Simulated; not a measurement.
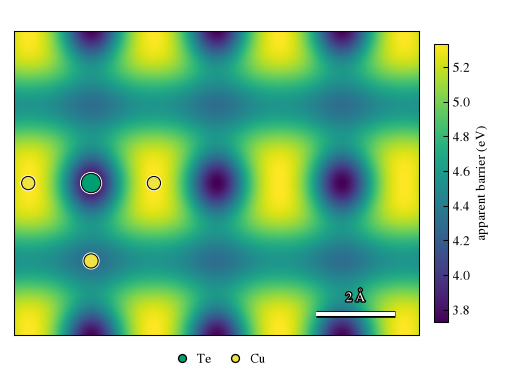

Map of the apparent barrier height, 0.952 eV Å² × (d ln I/dz)², 3.8 Å above monolayer CuTe at +0.25 V; lighter colours are higher.

Tersoff–Hamann simulation (s-wave tip); biases are sample biases. Bias windows are sharp sums over the levels of the k mesh.

Theory: DFT PBE+D3(BJ), scalar-relativistic, plane waves, PAW. Cutoff 420 eV, 22 × 18 k-points, Gaussian smearing 0.05 eV, dipole correction. No spin polarisation. Spin–orbit coupling is left out; with Te it can shift levels and gaps. The run couldn't confirm all of its levels under its output density. The run warns that the functional's potential is rough in the thin density of the vacuum, where the tip is; weak contrasts and barriers may feel it. On this mesh the free atoms still feel up to 0.08 eV/Å.

Where is the apparent barrier highest and lowest, and over what range?

It is highest, 5.3 eV, over the sites above the Cu atoms 2.2 Å below the top plane, and lowest, 3.7 eV, over the top Te atoms. The vacuum level lies 4.37 eV above zero bias.

Cost: 3 timed runs behind this (inputs of 4 atoms) took 68 s to 5 min of wall time each, on one thread of Arm Neoverse V2. Among them: PBE+D3(BJ) relaxation, 68 s. The hosts were shared, so the times are rough. The program was a development build.
